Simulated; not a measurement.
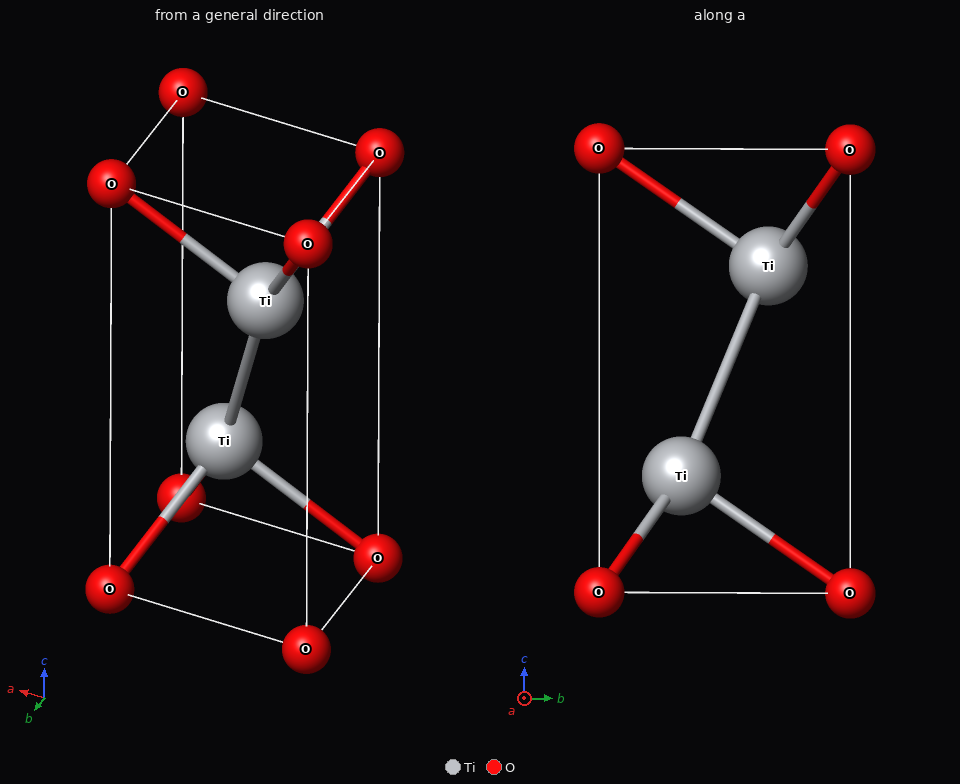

An orthographic ball-and-stick view of the structure, from a general direction and along the a axis. Lines trace the edges of the conventional unit cell.

The box has a = 2.857 Å, b = 2.960 Å, c = 4.673 Å, α = 90.09°, β = 90.31°, γ = 116.72°.

**What ratio of elements does the structure have?**

Ti$_{2}$O. The cell holds 2 Ti, 1 O, counting shared atoms by their share.

**Which of the 230 space groups is it?**

P-1 (No. 2), with Ti on 2i and O on 1a.

It goes back to a structure as deposited in the Crystallography Open Database. The cell was then strained or its atoms displaced on purpose. The atoms were relaxed in a fixed cell with DFT PBEsol, scalar-relativistic, plane waves, PAW.

Run time: the PBEsol relaxation behind this (3 atoms in its input) took 34 s of wall time on 2 threads of AMD EPYC 9R45 (Zen 5), with a peak memory of 0.78 GiB. The host was shared, so the time is rough. The program was a development build.
